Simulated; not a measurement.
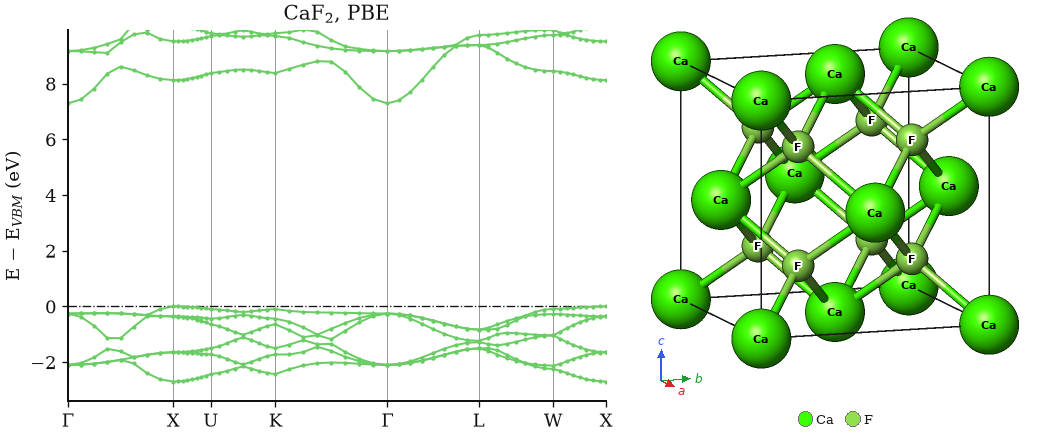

Band structure, beside the structure. Energies are counted from the top of the valence band. The path runs straight from each named point to the next.

Calculation on CaF2, space group Fm-3m, 3 atoms in the cell.

Computed with an electronic-structure code: DFT, PBE, all-electron PAW with datasets made for the crystal, scalar-relativistic, no spin polarisation, 10×10×10 k mesh, 300 eV cutoff, Fermi-Dirac smearing of 0.03 eV.

> Metal, semiconductor or insulator, and what is the gap?

The bands leave a gap. The gap along this path is 7.29 eV and indirect, from the valence-band top at X to the conduction-band bottom at Γ; the smallest direct gap is 7.55 eV, at Γ.

> How many bands meet at the valence-band top?

The top valence level at X is a single band, not degenerate (spin aside).

> How much do the top valence band and the lowest conduction band disperse along the path?

The top valence band spans 0.8 eV and the lowest conduction band 2.1 eV.

Timing: the run behind this (3 atoms in its input) took 9.2 s of wall time on one thread (processor not recorded). The program was a development build.
